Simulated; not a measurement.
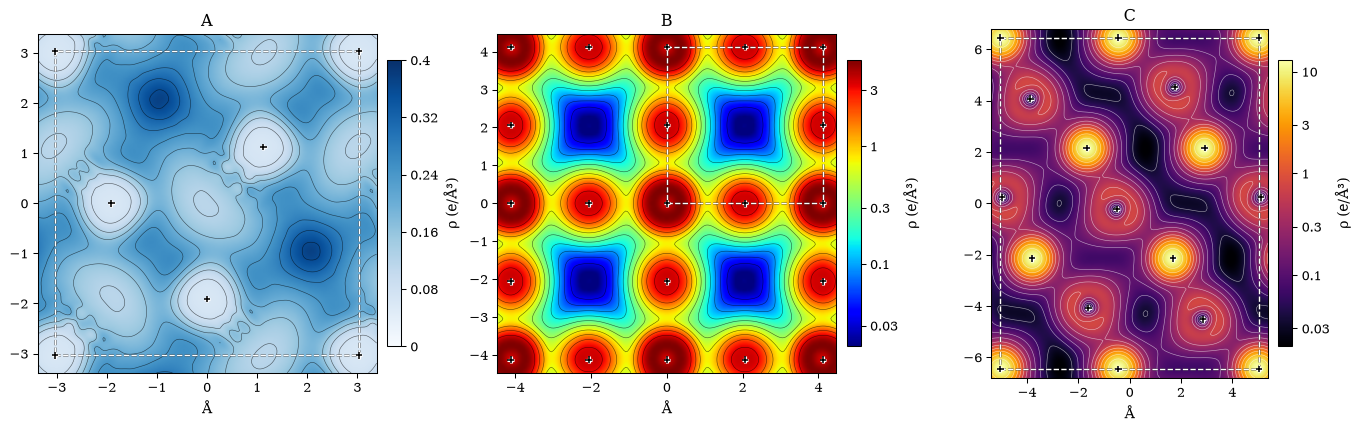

The valence pseudo-density of 3 systems, each on a plane through atoms (crosses mark nuclei in the plane).

Level of theory: DFT, PBE, plane-wave PAW, default files, scalar-relativistic.

System 1: Al$_{2}$Cu, the (001) plane of the conventional cell. Space group I4/mcm; computed without spin polarisation.

```xyz
12
Lattice="6.0670 0.0000 0.0000 0.0000 6.0670 0.0000 0.0000 0.0000 4.7795" Properties=species:S:1:pos:R:3 pbc="T T T"
Al    3.9891    0.9556    0.0000
Al    0.9556    3.9891    2.3897
Al    2.0779    0.9556    2.3897
Al    5.1114    3.9891    0.0000
Al    2.0779    5.1114    0.0000
Al    5.1114    2.0779    2.3897
Al    0.9556    2.0779    0.0000
Al    3.9891    5.1114    2.3897
Cu    0.0000    0.0000    3.5846
Cu    3.0335    3.0335    1.1949
Cu    0.0000    0.0000    1.1949
Cu    3.0335    3.0335    3.5846
```

System 2: W$_{3}$N$_{4}$, the (100) plane of the conventional cell. Space group Pm-3m; computed pressure about 27 GPa in this cell; the program warned that a starting moment wasn't kept; spin-polarised, but the moments vanished.

```
W N
1.0
     4.12200    0.00000    0.00000
     0.00000    4.12200    0.00000
     0.00000    0.00000    4.12200
W N
3 4
Direct
  0.50000 0.50000 0.00000
  0.00000 0.50000 0.50000
  0.50000 0.00000 0.50000
  0.50000 0.50000 0.50000
  0.50000 0.00000 0.00000
  0.00000 0.50000 0.00000
  0.00000 0.00000 0.50000
```

System 3: InP$_{3}$, the (110) plane of the conventional cell. Space group R-3m.

Q: Match each panel to its system.

A: Panel A is system 1, Al$_{2}$Cu: the plane holds Al. Al–Al (2.70 Å): ρ is about 0.26 e/Å³ halfway. Panel B is system 2, W$_{3}$N$_{4}$: the plane holds W and N. W–N (2.06 Å): ρ at the midpoint is about 0.78 e/Å³. Panel C is system 3, InP$_{3}$: the plane holds In and P. In–P (2.65 Å): ρ is about 0.39 e/Å³ halfway.

Timing: 3 timed runs behind this (inputs of 6 to 8 atoms) needed 22 to 76 s of wall time each, on one thread of Intel Xeon Platinum 8488C (Sapphire Rapids). Launch command: `dft run input.yaml --threads 1 --pin off --max-ram 3072MiB --backend cpu --events-out ev --progress --plain --runs-dir out`. The hosts were shared, so the times are rough. The program was a development build.
